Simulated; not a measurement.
**Run report: B₄CN₄O, geometry relaxation (part 3 of 3)**

Continued. System: B₄CN₄O (slab, 10 atoms in the cell). Method: DFT PBE+D3(BJ), scalar-relativistic, plane waves, PAW, no spin polarisation; cutoff 420 eV, 12×12×1 k-mesh, Gaussian smearing of 0.05 eV. The structure derives from an entry of the Crystallography Open Database. The input holds or restrains some coordinates. It belongs to a series of runs on one base structure; here: CO put at a top B site.

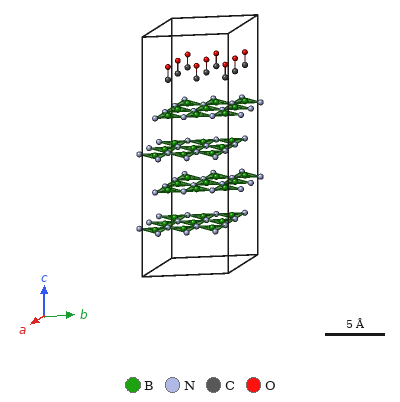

Fig. 1: The geometry at step 13 of the log (polyhedral view of the 3 × 3 repeat of the cell, with the vacuum cut short, seen slightly off an axis; polyhedra are completed across the faces of the cell).

### Trajectory as extended XYZ, continued
```
10
Lattice="2.5064 0.0000 0.0000 -1.2532 2.1706 0.0000 0.0000 0.0000 30.0753" Properties=species:S:1:pos:R:3:forces:R:3 step=9 energy=-2986.31190
B     1.2532    0.7235    8.5000    0.0000   0.0000   0.0225
N     0.0000    1.4471    8.5000    0.0000   0.0000  -0.0292
B     0.0000    1.4471   11.8084    0.0000   0.0000  -0.0063
N     1.2532    0.7235   11.8084    0.0000   0.0000  -0.0268
B     1.2532    0.7235   15.0118    0.0000   0.0000  -0.0057
N     0.0000    1.4471   15.0119    0.0000   0.0000  -0.0500
B     0.0000    1.4471   18.1138    0.0000   0.0000  -0.0208
N     1.2532    0.7235   18.1090    0.0000   0.0000   0.0583
C     0.0000    1.4471   21.1567    0.0000   0.0000  -0.6488
O     0.0000    1.4471   22.2846    0.0000   0.0000   0.7062
10
Lattice="2.5064 0.0000 0.0000 -1.2532 2.1706 0.0000 0.0000 0.0000 30.0753" Properties=species:S:1:pos:R:3:forces:R:3 step=10 energy=-2986.31899
B     1.2532    0.7235    8.5000    0.0000   0.0000   0.0217
N     0.0000    1.4471    8.5000    0.0000   0.0000  -0.0283
B     0.0000    1.4471   11.8084    0.0000   0.0000  -0.0155
N     1.2532    0.7235   11.8084    0.0000   0.0000  -0.0388
B     1.2532    0.7235   14.9712    0.0000   0.0000   0.0193
N     0.0000    1.4471   14.9717    0.0000   0.0000  -0.0014
B     0.0000    1.4471   18.1553    0.0000   0.0000   0.2638
N     1.2532    0.7235   18.1720    0.0000   0.0000  -0.2501
C     0.0000    1.4471   21.2932    0.0000   0.0000  -0.2869
O     0.0000    1.4471   22.4242    0.0000   0.0000   0.3158
10
Lattice="2.5064 0.0000 0.0000 -1.2532 2.1706 0.0000 0.0000 0.0000 30.0753" Properties=species:S:1:pos:R:3:forces:R:3 step=11 energy=-2986.32433
B     1.2532    0.7235    8.5000    0.0000   0.0000   0.0215
N     0.0000    1.4471    8.5000    0.0000   0.0000  -0.0283
B     0.0000    1.4471   11.8084    0.0000   0.0000  -0.0110
N     1.2532    0.7235   11.8084    0.0000   0.0000  -0.0295
B     1.2532    0.7235   14.9974    0.0000   0.0000   0.0125
N     0.0000    1.4471   14.9977    0.0000   0.0000  -0.0041
B     0.0000    1.4471   18.1989    0.0000   0.0000   0.1014
N     1.2532    0.7235   18.2039    0.0000   0.0000  -0.0716
C     0.0000    1.4471   21.3919    0.0000   0.0000   0.0383
O     0.0000    1.4471   22.5258    0.0000   0.0000  -0.0303
10
Lattice="2.5064 0.0000 0.0000 -1.2532 2.1706 0.0000 0.0000 0.0000 30.0753" Properties=species:S:1:pos:R:3:forces:R:3 step=12 energy=-2986.32563
B     1.2532    0.7235    8.5000    0.0000   0.0000   0.0215
N     0.0000    1.4471    8.5000    0.0000   0.0000  -0.0284
B     0.0000    1.4471   11.8084    0.0000   0.0000  -0.0077
N     1.2532    0.7235   11.8084    0.0000   0.0000  -0.0226
B     1.2532    0.7235   15.0198    0.0000   0.0000   0.0050
N     0.0000    1.4471   15.0197    0.0000   0.0000  -0.0010
B     0.0000    1.4471   18.2361    0.0000   0.0000   0.0588
N     1.2532    0.7235   18.2384    0.0000   0.0000  -0.0398
C     0.0000    1.4471   21.4043    0.0000   0.0000   0.1413
O     0.0000    1.4471   22.5390    0.0000   0.0000  -0.1271
10
Lattice="2.5064 0.0000 0.0000 -1.2532 2.1706 0.0000 0.0000 0.0000 30.0753" Properties=species:S:1:pos:R:3:forces:R:3 step=13 energy=-2986.32891
B     1.2532    0.7235    8.5000    0.0000   0.0000   0.0220
N     0.0000    1.4471    8.5000    0.0000   0.0000  -0.0293
B     0.0000    1.4471   11.8084    0.0000   0.0000   0.0014
N     1.2532    0.7235   11.8084    0.0000   0.0000  -0.0077
B     1.2532    0.7235   15.0804    0.0000   0.0000   0.0035
N     0.0000    1.4471   15.0800    0.0000   0.0000   0.0082
B     0.0000    1.4471   18.3876    0.0000   0.0000  -0.0513
N     1.2532    0.7235   18.3827    0.0000   0.0000   0.0456
C     0.0000    1.4471   21.5755    0.0000   0.0000   0.0672
O     0.0000    1.4471   22.7096    0.0000   0.0000  -0.0595
10
Lattice="2.5064 0.0000 0.0000 -1.2532 2.1706 0.0000 0.0000 0.0000 30.0753" Properties=species:S:1:pos:R:3:forces:R:3 step=14 energy=-2986.32923
B     1.2532    0.7235    8.5000    0.0000   0.0000   0.0215
N     0.0000    1.4471    8.5000    0.0000   0.0000  -0.0289
B     0.0000    1.4471   11.8084    0.0000   0.0000   0.0074
N     1.2532    0.7235   11.8084    0.0000   0.0000   0.0062
B     1.2532    0.7235   15.1422    0.0000   0.0000  -0.0048
N     0.0000    1.4471   15.1419    0.0000   0.0000  -0.0073
B     0.0000    1.4471   18.4346    0.0000   0.0000   0.0158
N     1.2532    0.7235   18.4343    0.0000   0.0000  -0.0068
C     0.0000    1.4471   21.6688    0.0000   0.0000   0.0871
O     0.0000    1.4471   22.8032    0.0000   0.0000  -0.0898
10
Lattice="2.5064 0.0000 0.0000 -1.2532 2.1706 0.0000 0.0000 0.0000 30.0753" Properties=species:S:1:pos:R:3:forces:R:3 step=15 energy=-2986.32941
B     1.2532    0.7235    8.5000    0.0000   0.0000   0.0218
N     0.0000    1.4471    8.5000    0.0000   0.0000  -0.0294
B     0.0000    1.4471   11.8084    0.0000   0.0000   0.0057
N     1.2532    0.7235   11.8084    0.0000   0.0000   0.0023
B     1.2532    0.7235   15.1242    0.0000   0.0000  -0.0003
N     0.0000    1.4471   15.1238    0.0000   0.0000  -0.0002
B     0.0000    1.4471   18.4369    0.0000   0.0000  -0.0027
N     1.2532    0.7235   18.4355    0.0000   0.0000   0.0027
C     0.0000    1.4471   21.6601    0.0000   0.0000   0.0125
O     0.0000    1.4471   22.7938    0.0000   0.0000  -0.0126
10
Lattice="2.5064 0.0000 0.0000 -1.2532 2.1706 0.0000 0.0000 0.0000 30.0753" Properties=species:S:1:pos:R:3:forces:R:3 step=16 energy=-2986.32941
B     1.2532    0.7235    8.5000    0.0000   0.0000   0.0217
N     0.0000    1.4471    8.5000    0.0000   0.0000  -0.0292
B     0.0000    1.4471   11.8084    0.0000   0.0000   0.0058
N     1.2532    0.7235   11.8084    0.0000   0.0000   0.0024
B     1.2532    0.7235   15.1242    0.0000   0.0000  -0.0004
N     0.0000    1.4471   15.1238    0.0000   0.0000  -0.0004
B     0.0000    1.4471   18.4369    0.0000   0.0000  -0.0029
N     1.2532    0.7235   18.4355    0.0000   0.0000   0.0032
C     0.0000    1.4471   21.6601    0.0000   0.0000   0.0124
O     0.0000    1.4471   22.7938    0.0000   0.0000  -0.0128
```

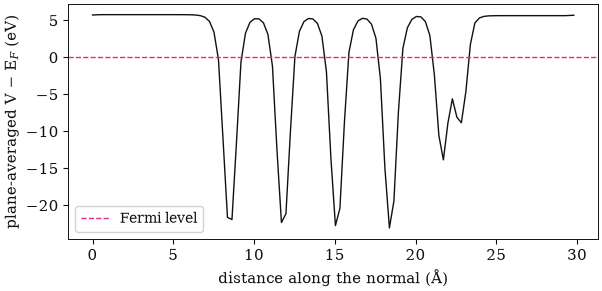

Fig. 2: Plane average of the electrostatic potential energy of an electron across the cell, from the Fermi level. The vacuum level lies 5.63 eV above the Fermi level on the upper side and 5.77 eV on the lower.

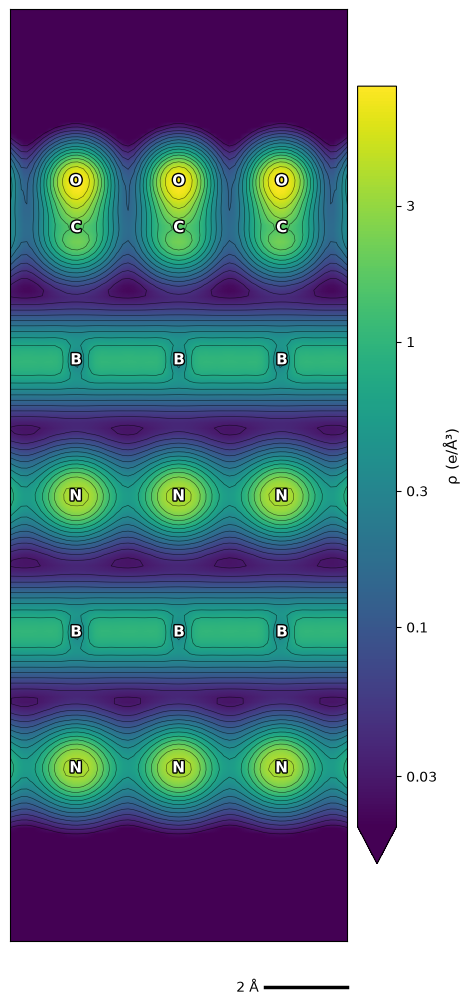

Fig. 3: Valence electron density on the (11̄0) plane of the calculation cell, a cut from vacuum to vacuum. C–O (1.13 Å): the density is about 4.1 e/Å³ at the midpoint. The density dies away to nearly zero in the vacuum. The plotted fields are those of the smooth pseudo-waves, so they aren't physical inside the PAW spheres.

The run was set up as follows.

### Input
```yaml
crystal:
  lattice:
    - [2.5064381127, 0.0, 0.0]
    - [-1.2532190563, 2.1706390786, 0.0]
    - [0.0, 0.0, 30.075271178]
  atoms:
    - { symbol: B, position: [0.6666666667, 0.3333333333, 0.2826242181] }
    - { symbol: "N", position: [0.3333333333, 0.6666666667, 0.2826242181] }
    - { symbol: B, position: [0.3333333333, 0.6666666667, 0.3926290026] }
    - { symbol: "N", position: [0.6666666667, 0.3333333333, 0.3926290026] }
    - { symbol: B, position: [0.6666666667, 0.3333333333, 0.5026337871] }
    - { symbol: "N", position: [0.3333333333, 0.6666666667, 0.5026337871] }
    - { symbol: B, position: [0.3333333333, 0.6666666667, 0.6126385717] }
    - { symbol: "N", position: [0.6666666667, 0.3333333333, 0.6126385717] }
    - { symbol: C, position: [0.3333333333, 0.6666666667, 0.667833419] }
    - { symbol: O, position: [0.3333333333, 0.6666666667, 0.7060708132] }
basis:
  ecutwfc: 420
kpoints:
  mp_grid: { grid: [12, 12, 1] }
hamiltonian:
  xc: pbe
  dispersion: d3bj
scf:
  occupations: { method: gaussian, width: 0.05 }
output:
  forces: true
  eigenvalues: true
  write_density: true
  write_potential: true
  elf: true
  volumetric_format: npy
relax:
  adjacent_minimum: "off"
  f_tol: 0.03
  max_steps: 70
  constraints: [{ sites: [0, 1, 2, 3] }]
efield:
  axis: 3
  dipole_correction: true
  ramp_width: 0.04
```

Run as:
```bash
dft run input.yaml --threads 2 --pin off --max-ram 5120MiB --backend cpu --events-out ev --progress --plain --runs-dir out
```

### Key numbers

```json
{"quantity": "outcome", "value": "converged under the restraints of the input"}
{"quantity": "electrons treated", "value": "42"}
{"quantity": "free energy", "value": "−2986.3294 eV"}
{"quantity": "vacuum level above the Fermi level, top face", "value": "5.63 eV"}
{"quantity": "vacuum level above the Fermi level, bottom face", "value": "5.77 eV"}
{"quantity": "Fermi energy", "value": "0.234 eV"}
{"quantity": "gap on the k-point mesh", "value": "0.17 eV"}
{"quantity": "final volume", "value": "163.63 Å³"}
{"quantity": "work function (upper face)", "value": "5.63 eV"}
{"quantity": "largest force (length of the vector) at the end, held atoms and coordinates included", "value": "0.029 eV/Å"}
{"quantity": "hardware", "value": "2 threads of Arm Neoverse V2, 24 GiB of memory available, shared host"}
{"quantity": "wall time", "value": "95 s (CPU time 3.1 min)"}
{"quantity": "peak memory", "value": "0.43 GiB"}
```

### Notes

The electronic state found may not be the lowest one. Notes on the run: the exchange-correlation potential is rough where the density is thin.
